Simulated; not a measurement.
# Ge₂Os: what the electrons do

Space group C2/m; the calculation finds a residual pressure of about 4 GPa at this fixed cell. The cell comes from a database of computed structures, not from a measurement.

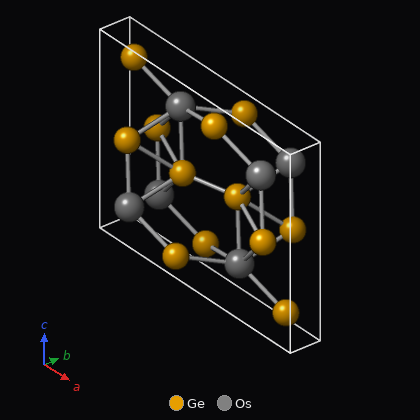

The conventional cell.

The calculation's input:

```
crystal:
  lattice:
    - [0.0, -3.1140848646, 0.0]
    - [-4.5006225535, -1.5570424323, 0.0]
    - [-0.7350358512, -1.5570424323, -6.7349947821]
  atoms:
    - { symbol: Ge, position: [0.85605946, 0.75584497, 0.53203611] }
    - { symbol: Ge, position: [0.14394054, 0.24415503, 0.46796389] }
    - { symbol: Ge, position: [0.60126141, 0.6889078, 0.10856938] }
    - { symbol: Ge, position: [0.39873859, 0.3110922, 0.89143062] }
    - { symbol: Os, position: [0.15472722, 0.89196273, 0.79858283] }
    - { symbol: Os, position: [0.84527278, 0.10803727, 0.20141717] }
basis:
  ecutwfc: 420
  fft_grid_basis: typed
kpoints:
  mp_grid: { grid: [12, 12, 12] }
hamiltonian:
  xc: pbe
  pseudopotentials: { kind: paw }
scf:
  occupations: { method: gaussian, width: 0.05 }
output:
  forces: true
  stress: true
  eigenvalues: true
  bader: true
  write_density: true
  volumetric_format: npy
  elf: true
```

Launched as:

```sh
dft run input.yaml --threads 2 --pin off --max-ram 4096MiB --backend cpu --events-out ev --progress --plain --runs-dir out
```

The picture shows the conventional cell (a = 9.00 Å, b = 3.11 Å, c = 7.72 Å, α = 90.00°, β = 119.21°, γ = 90.00°).

Level of theory: DFT PBE, scalar-relativistic, plane waves, PAW.

Core electrons are frozen (PAW), so the maps are meaningful between the atoms, not at the nuclei.

### 1. Bonding charge

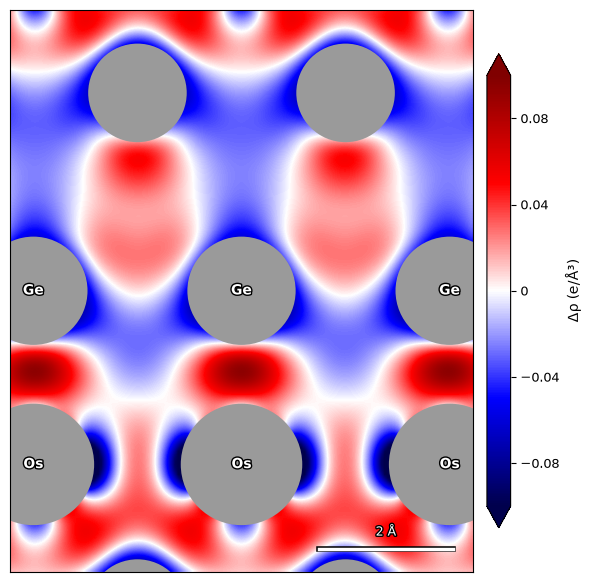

Bonding charge density, ρ(crystal) − Σ ρ(neutral atoms): a map on the (100) plane of the conventional cell, with grey discs over the atomic cores. Cores are masked to 0.8 Å (Ge) and 0.9 Å (Os).

**What does the deformation density say about the bonding?**

Ge–Ge (2.39 Å): Δρ is +0.16 e/Å³ at the midpoint, where it peaks: a build-up of bond charge (this contact isn't in the plane drawn). Ge–Os (2.51 Å): Δρ is +0.1 e/Å³ at the midpoint, where it peaks: a build-up of bond charge. Os–Os (3.00 Å): Δρ is +0.03 e/Å³ at the midpoint (this contact isn't in the plane drawn). Over the whole cell, outside the masked cores, the largest gain, 0.16 e/Å³, lies 1.2 Å from a germanium nucleus, and the largest loss lies at the edge of the masked core of Os. The rearranged charge, half the integral of |Δρ|, is about 0.23 e an atom. Bader charges: Ge +0.32 and Os −0.64 e. Among metals such charges hang on how the charge between the atoms is shared out.

### 2. States by energy

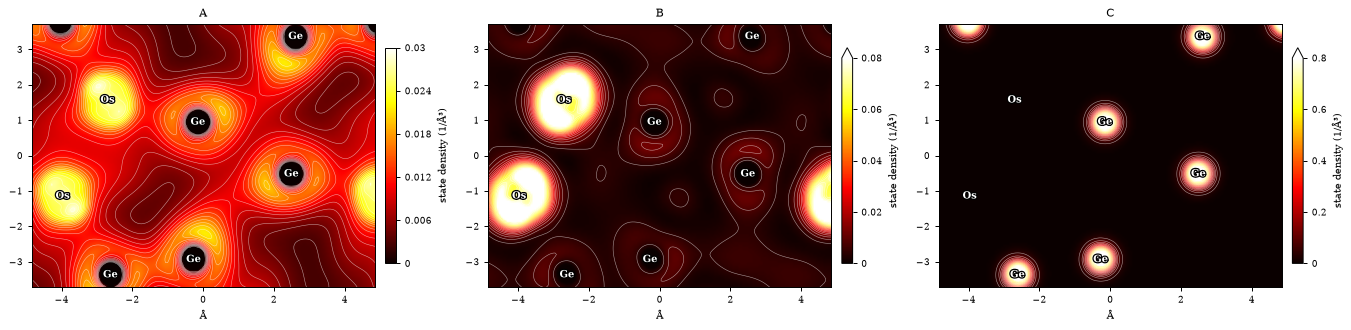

Ge₂Os: densities of the states in three energy windows, on the (010) plane of the conventional cell.

**The windows, about the Fermi level, are −25.14 to −24.73 eV, −9.2 to −4.6 eV and 0.0 to +1.2 eV. Which panel shows which?**

Panel A: −9.2 to −4.6 eV, the middle third of the occupied valence band, mainly Ge 4p (40 %), Os 5d (30 %) and Ge 4s (25 %).
Panel B: 0.0 to +1.2 eV, the empty states just over the Fermi level, mainly Os 5d (60 %), Ge 4p (30 %) and Ge 4s (10 %).
Panel C: −25.14 to −24.73 eV, a separate group of bands (semicore or deep states), mainly Ge 3d (over 95 %).
The characters are Löwdin shares on a minimal set of atomic orbitals. At the bottom of an sp band the diffuse p orbitals of such a set take a share of s-like charge between the atoms, so the p share there is overstated.

### 3. Change of volume

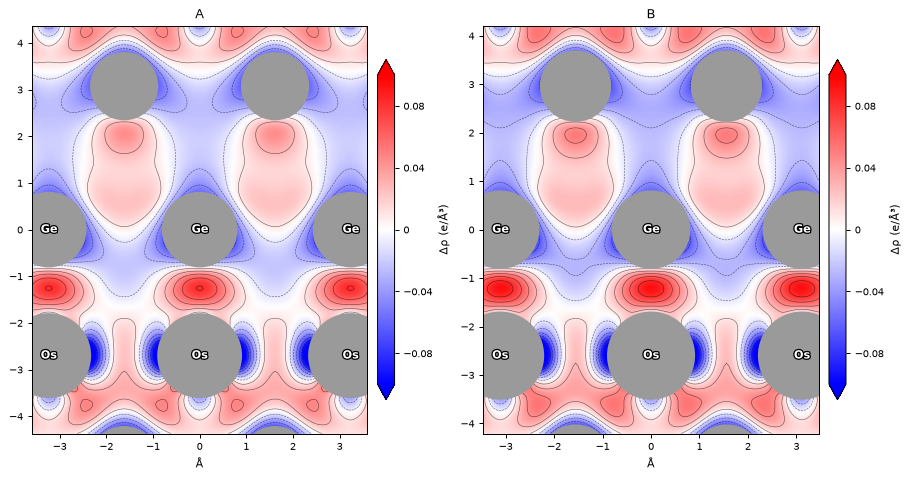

Ge₂Os: deformation density on the (100) plane of the conventional cell at two volumes, with the same fractional coordinates and one colour scale. Grey discs cover the cores.

**How do the two volumes compare, and how does the bonding charge respond?**

A is the larger cell: A has 112 % of the volume of B. From B to A, Ge–Os goes from 2.51 to 2.61 Å, and Δρ at its midpoint from +0.1 to +0.09 e/Å³. The pressure is 4 GPa in B and −13 GPa in A. The rearranged charge is 0.23 e an atom in B and 0.23 e in A. The scaled cell isn't relaxed: forces reach 0.5 eV/Å.

### 4. Putting it together

The two pressures give a mean stiffness −ΔP/Δln V of about 149 GPa over this range, with the atoms held at their fractional positions.

Run times: 3 min (base cell), 2.6 min (state densities) and 3.4 min (scaled cell), on 2 threads of Arm Neoverse N1 (shared host).
